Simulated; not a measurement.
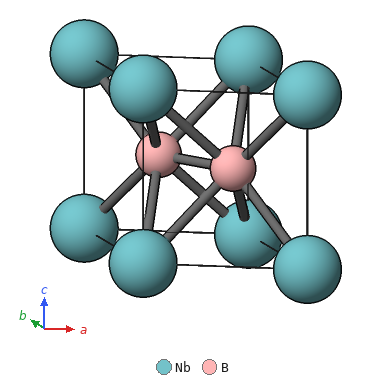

This ball-and-stick model is shown slightly off an axis. One conventional unit cell is framed, with atoms on its boundary repeated.

The cell is given by a = 3.11 Å, b = 3.11 Å, c = 3.35 Å, α = 90.00°, β = 90.00°, γ = 120.00°.

Connected in the drawing: B–B up to 1.95 Å, B–Nb up to 3.09 Å (cut-off distances).

> What composition does the cell have?

NbB2. The cell holds 1 Nb, 2 B, counting shared atoms by their share.

> Space group?

P6/mmm (No. 191), with Nb on 1a and B on 2d.

> Describe the connectivity.

The bonds build a three-dimensional framework.

The structure was taken from a structure listed in the Materials Project. Earlier steps of the study may have refined or changed the cell and positions. A calculation with the program used it as input.

Timing: the PBE single point behind this (3 atoms in its input) took 1.2 s (wall time) on one thread of Intel Xeon Platinum 8259CL (Skylake/Cascade Lake). The host was shared, so the time is rough. The program was a development build.
